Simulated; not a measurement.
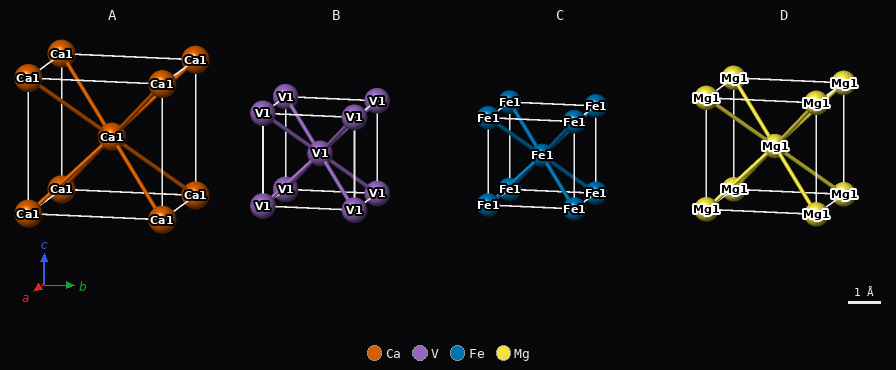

One structure type (space group Im-3m for the parent) with different elements on its sites, each relaxed in cell and atoms to zero pressure (within 0.1 GPa). Style: ball-and-stick. Shown: the conventional cell (2 times the calculation's cell), slightly off an axis. Lengths and directions refer to the drawn axes.

These are results of DFT PBEsol, scalar-relativistic, plane waves, PAW, not measurements. Settings: plane-wave cutoff 420 eV; occupations gaussian; smearing width 0.1 eV. The k-mesh is chosen for each cell (14×14×14, 20×20×20, 16×16×16). Spin polarisation is switched on in some of the runs only.

Give the formulas, and rank the crystals by volume per atom, smallest first.

Answer. C = Fe (10.8 Å³), B = V (13.0 Å³), D = Mg (22.5 Å³), A = Ca (40.6 Å³).

Cost: 4 of the runs behind this (PBEsol cell relaxation) took 9 to 13 s of wall time each, on 1 to 2 threads (processor not recorded). The program was a development build.
